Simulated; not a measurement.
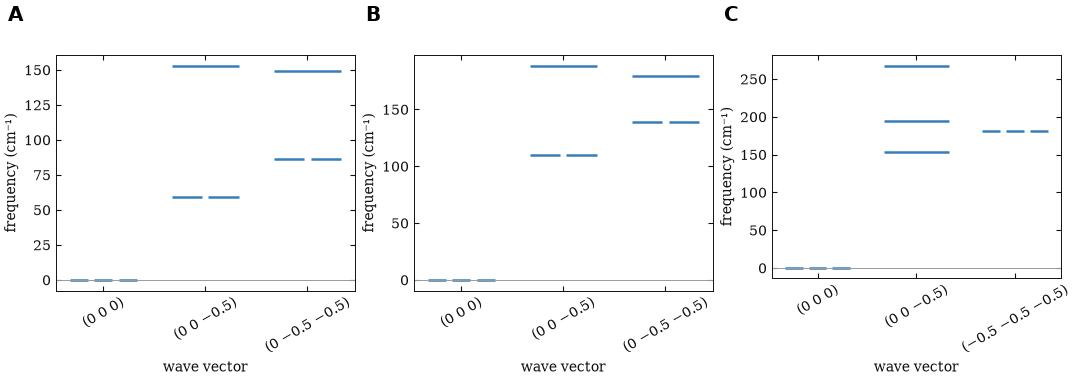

Each panel shows the phonon frequencies at several wave vectors (in fractions of the reciprocal vectors of the given cell) for one of these solids: Au, Fm-3m (No. 225), 17.0 Å³/atom; Ir, Fm-3m (No. 225), 14.4 Å³/atom; Mo, Im-3m (No. 229), 15.3 Å³/atom.

Method: harmonic phonon frequencies at the irreducible points of a q mesh with atoms at rest in the given cell, q in fractions of the reciprocal cell vectors, no long-range term at q = 0, imaginary frequencies are negative, the first points where there are many; plane waves with PAW datasets. Level: PBEsol, no spin polarisation.

Match the panels to the solids.

Answer. A is Au (modes from 0.0 to 152.7 cm⁻¹); B is Ir (modes from 0.0 to 188.1 cm⁻¹); C is Mo (modes from 0.0 to 267.8 cm⁻¹).

For Au, limits of the calculation: metal sensitive to the k mesh.

For Ir, limits of the calculation: metal sensitive to the k mesh.

For Mo, limits of the calculation: levels loosely converged; metal sensitive to the k mesh.

Time and hardware: 3 timed runs behind this (PBEsol phonon) took 33 to 53 s of wall time each, on one thread of AMD EPYC 9R45 (Zen 5) or Intel Xeon 6975P-C (Granite Rapids). The hosts were shared, and the program was a development build.
